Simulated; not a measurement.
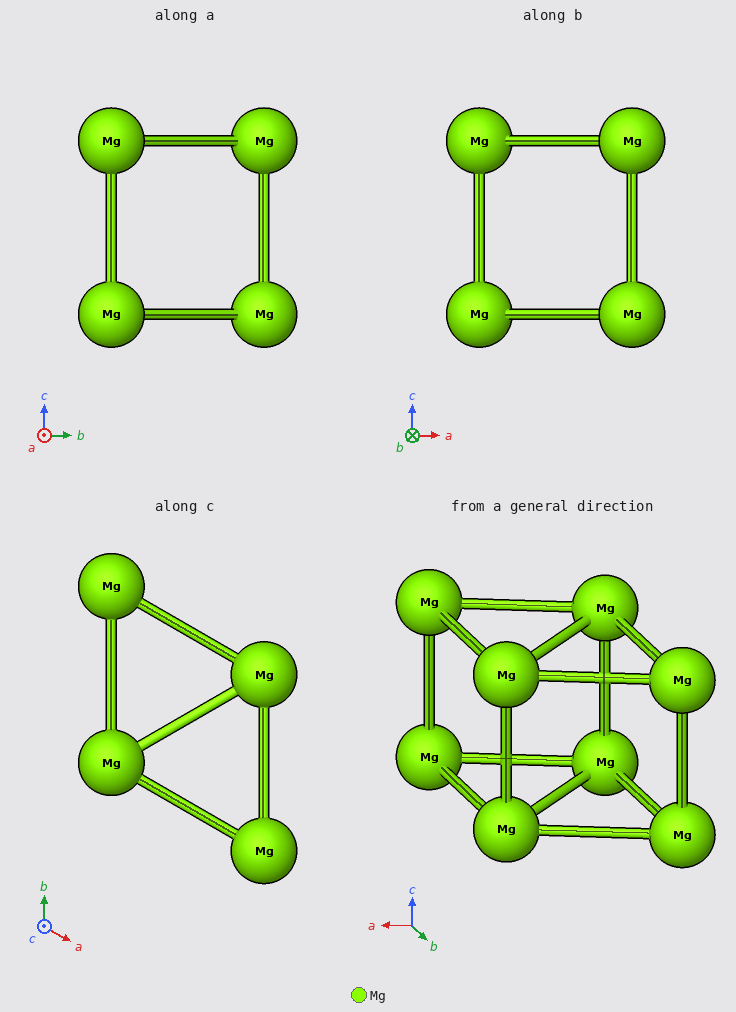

The crystal in a ball-and-stick representation, seen along the a axis, along the b axis, along the c axis and from a general direction. The lines enclose the conventional unit cell; boundary atoms appear with their images.

Edges and angles: a = 3.08 Å, b = 3.08 Å, c = 3.04 Å, α = 90.00°, β = 90.00°, γ = 120.00°.

Determine the atoms per cell.

Answer. 1 (magnesium), counting shared atoms by their share.

Give the space group.

Answer. P6/mmm (No. 191), with Mg on 1a.

Which textbook structure type do you recognise?

Answer. Simple hexagonal.

Describe the bonded network.

Answer. The bonds build a three-dimensional framework.

The cell started as a structure listed in the Materials Project. Earlier steps of the study may have refined or changed the cell and positions. It was run through an electronic-structure code as a DFT input.

Run time: the PBEsol single point behind this (2 atoms in its input) took 11 s on one thread of Arm Neoverse V1, with a peak memory of 0.41 GiB. The host was shared, and the program was a development build.
